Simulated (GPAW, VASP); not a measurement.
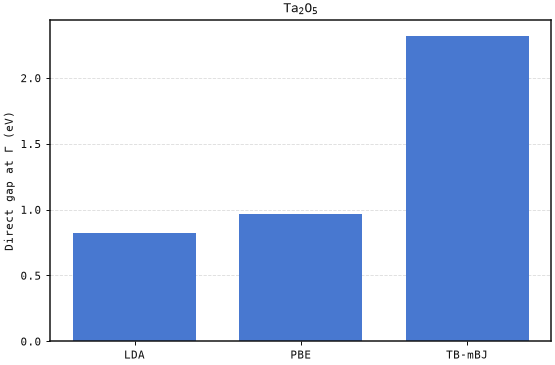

Direct gap at Γ, by several methods on one cell of Ta2O5, space group Pmmm, 7 atoms in the cell; a = 3.68 Å, b = 3.90 Å, c = 6.22 Å, α = 90.00°, β = 90.00°, γ = 90.00°. All runs are without spin-orbit coupling and carry no moments. The cell is at 9 GPa in PBE. The smallest gap is indirect or lies off these points.

Question: How do the methods rank at Γ?

Answer: From low to high: LDA 0.82, PBE 0.97, TB-mBJ 2.32 eV.

| method | program | Γ (eV) |
| --- | --- | --- |
| LDA | VASP | 0.82 |
| PBE | VASP | 0.97 |
| TB-mBJ | GPAW | 2.32 |

Settings. LDA: VASP PAW LDA potentials, release 64 (Ta_pv, O), 5×5×4 k mesh, 520 eV cutoff, Gaussian smearing of 0.02 eV (VASP 6.6.1). PBE: VASP PAW PBE potentials, release 64 (Ta_pv, O), 7×7×5 k mesh, 520 eV cutoff, Fermi-Dirac smearing of 0.05 eV (VASP 6.6.1). TB-mBJ: GPAW PAW data sets for LDA (gpaw-data 1.2.1), 6×6×4 k mesh, 800 eV cutoff, Fermi-Dirac smearing of 0.05 eV (GPAW 26.7.0).

These are three of the 4 methods that were run on this cell. Runs that lie over 0.07 eV from the median of the programs for their method weren't drawn. The runs come from different programs and meshes, which adds differences of its own. Spin-orbit coupling is left out, which matters for Ta. LDA, GGA and most meta-GGA functionals understate gaps. TB-mBJ: the PAW data sets were made with another functional. TB-mBJ: this is a model potential built to give gaps, with no total energy. Over all k points computed the smallest gap is 0.32 eV in LDA, 0.32 eV in PBE and 1.19 eV in TB-mBJ, and a mesh with an odd division can miss a smaller one.

Wall times: TB-mBJ single point in GPAW, 25 min on one thread. Between them, the runs used one thread of various AMD EPYC and Intel Xeon processors. Each time covers all that its run computed. The hosts were shared, so the times are rough.
